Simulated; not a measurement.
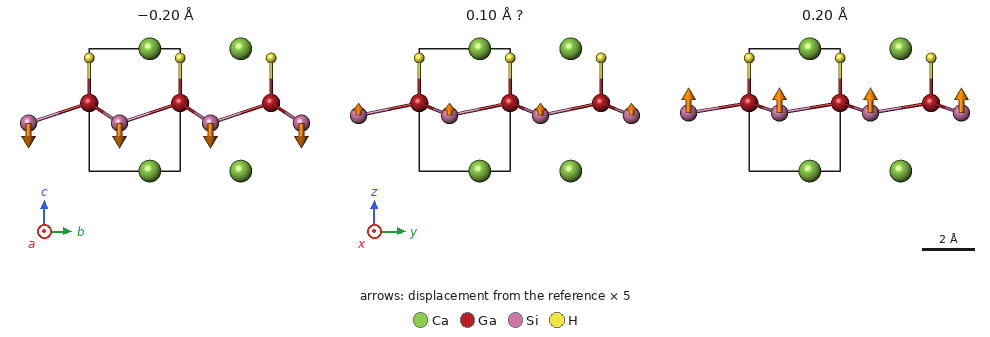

Solid CaGaSiH (P3m1): the whole Si sublattice is shifted rigidly, along Cartesian [0 0 1], all else fixed. The picture is a ball-and-stick view of the cell of the calculation, repeated 2 × 2 × 1 with one cell outlined, seen along the a axis. Orange arrows: displacements from the reference.

Method: DFT PBE, scalar-relativistic, plane waves, PAW. Settings: plane-wave cutoff 420 eV; k-point mesh 9 × 9 × 8; occupations gaussian; smearing width 0.03 eV; no spin polarisation. Energies (free energies at the smearing named) are counted from the cell as listed in its source, which wasn't relaxed.

| displacement (Å) | ΔE (meV/cell) |
| --- | --- |
| −0.20 | 86.2 |
| −0.15 | 47.4 |
| −0.10 | 20.5 |
| −0.05 | 5.0 |
| 0.00 | 0.0 |
| 0.05 | 4.7 |
| 0.10 | ? |
| 0.15 | 39.6 |
| 0.20 | 67.8 |

Estimate the missing energy from the other rows, and compare with the calculation.

Answer. A straight line between the two neighbours gives 22.1 meV/cell. A cubic through the four nearest rows (0.00, 0.05, 0.15, 0.20) gives, with Lagrange weights, (−0.1667)(0.0) + (0.6667)(4.7) + (0.6667)(39.6) + (−0.1667)(67.8) = 18.2 meV/cell. The calculation gives 18.2 meV/cell, so the cubic is right to the digits shown and the straight line 3.9 meV/cell too high, as the curve bends upwards here.

The whole profile:

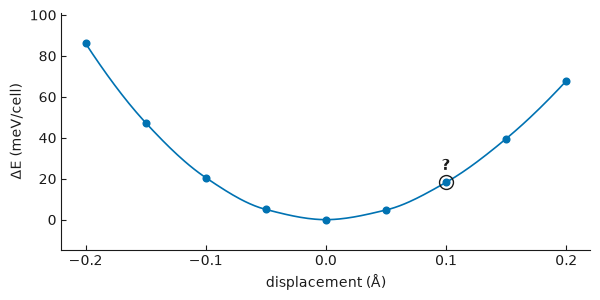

Cost: 9 of the runs behind this (PBE single point; inputs of 4 atoms) needed 9.4 to 9.8 s of wall time each (median 9.6 s), on one thread (processor not recorded). The program was a development build.
